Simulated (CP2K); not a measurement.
**A series of single points on GdP**

System: GdP (2 atoms in the cell).
Method: Kohn-Sham DFT of a periodic cell, PBE, GTH-PBE with UZH-DZVP basis, spin-polarised (CP2K 2026.2).

The 6 runs differ only in the geometry, by an even scaling of the cell at fixed fractional positions. The structure derives from a Materials Project entry.

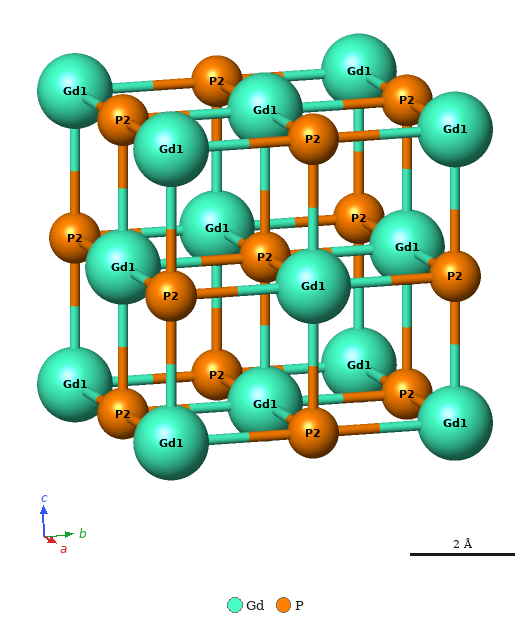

Figure 1. The structure of run 4 (ball-and-stick view of the cell 4 times as large as that of the calculation, set on its symmetry axes, seen slightly off an axis; atoms are numbered from 1 in the order of the input).

## Input of run 4
```
&GLOBAL
  PROJECT gdp_eos
  RUN_TYPE ENERGY_FORCE
  PRINT_LEVEL LOW
&END GLOBAL
&FORCE_EVAL
  METHOD QS
  STRESS_TENSOR ANALYTICAL
  &DFT
    BASIS_SET_FILE_NAME BASIS_MOLOPT_UCL
    BASIS_SET_FILE_NAME BASIS_MOLOPT_UZH
    POTENTIAL_FILE_NAME GTH_POTENTIALS
    UKS T
    MULTIPLICITY 8
    WFN_RESTART_FILE_NAME previous-RESTART.kp
    &MGRID
      CUTOFF 450
      REL_CUTOFF 60
      NGRIDS 4
    &END MGRID
    &QS
      METHOD GPW
      EPS_DEFAULT 1.0E-10
    &END QS
    &KPOINTS
      SCHEME MONKHORST-PACK 8 8 8
      GAMMA_CENTERED T
      SYMMETRY T
      SYMMETRY_BACKEND SPGLIB
    &END KPOINTS
    &SCF
      SCF_GUESS RESTART
      EPS_SCF 1.0E-6
      MAX_SCF 150
      ADDED_MOS 15 22
      CHOLESKY OFF
      EPS_EIGVAL 1.0E-7
      &DIAGONALIZATION ON
        ALGORITHM STANDARD
      &END DIAGONALIZATION
      &MIXING ON
        METHOD BROYDEN_MIXING
        ALPHA 0.2
        BETA 1.5
        NBUFFER 10
      &END MIXING
      &SMEAR ON
        METHOD FERMI_DIRAC
        ELECTRONIC_TEMPERATURE 580.23
      &END SMEAR
    &END SCF
    &XC
      &XC_FUNCTIONAL PBE
      &END XC_FUNCTIONAL
    &END XC
    &PRINT
      &KPOINTS ON
      &END KPOINTS
      &MULLIKEN ON
      &END MULLIKEN
      &MO ON
        ENERGIES T
        OCCUPATION_NUMBERS T
        &EACH
          QS_SCF 0
        &END EACH
        ADD_LAST NUMERIC
      &END MO
    &END PRINT
  &END DFT
  &SUBSYS
    &CELL
      A 4.0855841850 0.0000000000 0.0000000000
      B 2.0427920926 3.5382196936 0.0000000000
      C 2.0427920926 1.1794065646 3.3358655182
      PERIODIC XYZ
    &END CELL
    &COORD
      SCALED
      Gd  0.0000000000 0.0000000000 0.0000000000
      P   0.5000000000 0.5000000000 0.5000000000
    &END COORD
    &KIND Gd
      BASIS_SET DZVP-MOLOPT-SR-GTH-q18
      POTENTIAL GTH-PBE-q18
      MAGNETIZATION 7.0
    &END KIND
    &KIND P
      BASIS_SET DZVP-MOLOPT-PBE-GTH-q5
      POTENTIAL GTH-PBE-q5
      POTENTIAL_FILE_NAME POTENTIAL_UZH
    &END KIND
    &PRINT
      &ATOMIC_COORDINATES ON
      &END ATOMIC_COORDINATES
      &CELL ON
      &END CELL
      &SYMMETRY ON
      &END SYMMETRY
    &END PRINT
  &END SUBSYS
  &PRINT
    &FORCES ON
    &END FORCES
    &STRESS_TENSOR ON
    &END STRESS_TENSOR
  &END PRINT
&END FORCE_EVAL
```

Command:
```bash
OMP_NUM_THREADS=4 cp2k.psmp -i gdp_eos.inp -o gdp_eos.out
```

Lattice vectors (Å) and fractional positions of run 4:
```
   4.085584    0.000000    0.000000
   2.042792    3.538220    0.000000
   2.042792    1.179407    3.335866
Gd  0.000000  0.000000  0.000000
P   0.500000  0.500000  0.500000
```

Run 5 differs from it as follows:
```diff
-      A 4.0855841850 0.0000000000 0.0000000000
-      B 2.0427920926 3.5382196936 0.0000000000
-      C 2.0427920926 1.1794065646 3.3358655182
+      A 4.1121146958 0.0000000000 0.0000000000
+      B 2.0560573480 3.5611957899 0.0000000000
+      C 2.0560573480 1.1870652633 3.3575275895
```

## Results, with one run withheld

| run | volume per atom (Å³) | free energy per atom, from the lowest run given (meV) | pressure (GPa) |
| --- | --- | --- | --- |
| 1 | 22.220 | 32.15 | 6.80 |
| 2 | 22.693 | 15.39 | 4.60 |
| 3 | 23.166 | 4.82 | 2.60 |
| 4 | 24.111 | 0.00 | −0.86 |
| 5 | 24.584 | ? | ? |
| 6 | 25.057 | 13.76 | −3.72 |

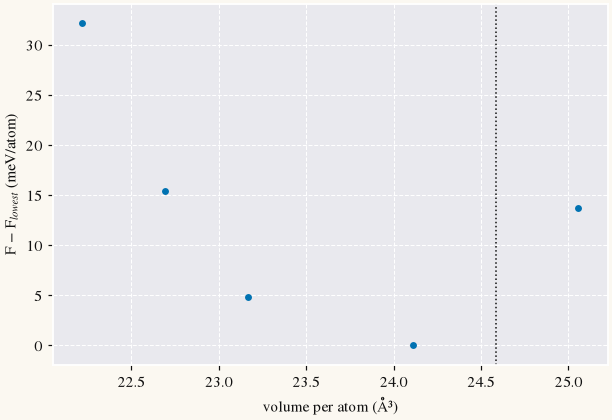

Figure 2. Free energy per atom of the runs given; the dotted line marks run 5.

Fit the runs given and predict run 5.

A cubic polynomial in V^(−2/3) (the Birch–Murnaghan form), fitted to the 5 runs given, misses them by under 0.01 meV per atom. With x = V^(−2/3) − 0.12219 Å⁻², it reads F = 1.569 + 2930.9 x + 9.5527e+05 x² − 7.1235e+05 x³ (meV per atom). At run 5 it gives 4.77 meV per atom, and the run itself gives 4.77. The slope of the fit gives a pressure −dF/dV of −2.35 GPa there, and the run prints −2.35 GPa. The fit has its minimum at 23.860 Å³ per atom, where V d²F/dV² gives 83.3 GPa: the bulk modulus at this level, since symmetry fixes the shape and the positions.

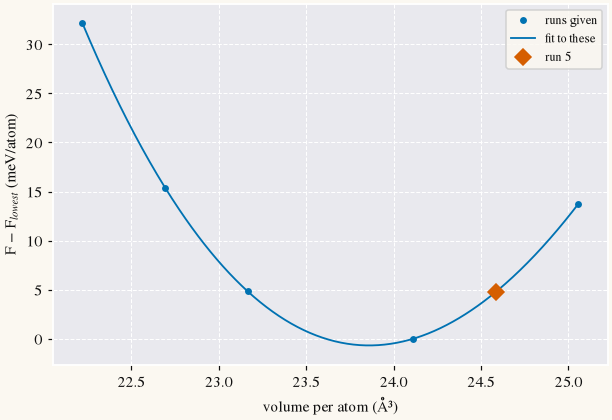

Figure 3. The fit and the withheld run.

## Some lines of the output (run 5)
```
[...]
 CELL| Volume [angstrom^3]:                                            49.167787
 CELL_REF| Volume [angstrom^3]:                                        49.167787
                        Smear method:                                FERMI_DIRAC
  Step     Update method      Time    Convergence         Total energy    Change
  Fermi energy:                                                 0.27344548439372
  Total energy:                                              -114.67102952894274
  Total energy (extrapolated to T->0):                       -114.67099807138895
 MO| E(Fermi):            0.273445 a.u.          7.440830 eV
```

Cost: 6 timed runs behind this (PBE single point; inputs of 2 atoms) took 2.3 to 4 min of wall time each (median 3.4 min), on 4 threads of Arm Neoverse V1. The hosts were shared, so the times are rough.
